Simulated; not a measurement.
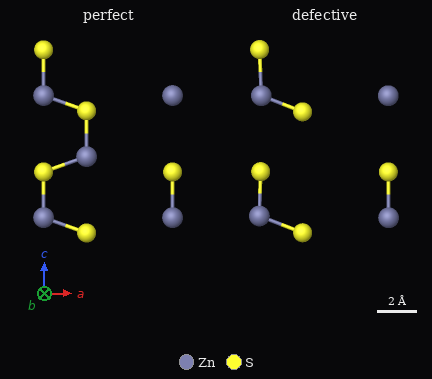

Left: perfect ZnS. Right: the same region with one point defect, after relaxing the atoms in a supercell of 48 sites. The picture is a ball-and-stick view of the atoms within 6.0 Å of one point, in a slice 3.4 Å thick across the line of sight, seen along the b axis.

Computed with an electronic-structure code, DFT PBE, scalar-relativistic, plane waves, PAW. Set-up: plane-wave cutoff 420 eV; k-point mesh 2 × 2 × 2; occupations gaussian; smearing width 0.01 eV; mesh shifted by (0.5, 0.5, 0.5); collinear spin. The cell is small and the k-mesh coarse, so the numbers are rough. A uniform background neutralises the charged cell. The axes drawn are those of the host's conventional cell.

What kind of defect was made?

A zinc atom is taken out (a vacancy).

The charge state of the cell is −2.

What does the relaxation do around it?

Around the empty Zn site the host had 4 S at 2.36 Å; after relaxation the nearest atoms are 4 S at 2.30 to 2.31 Å. Of the host's atoms, a zinc atom moves furthest from its site, by 0.09 Å. The cell ends without a net magnetic moment.

Wall-clock times, where recorded: PBE single point (48 atoms), 28 s on 4 threads of Intel Xeon Platinum 8259CL (Skylake/Cascade Lake); PBE relaxation (47 atoms), 3.8 min on 4 threads of Arm Neoverse V1. The times give a sense of scale, and aren't a controlled comparison. The machines were shared, and the program was a development build.
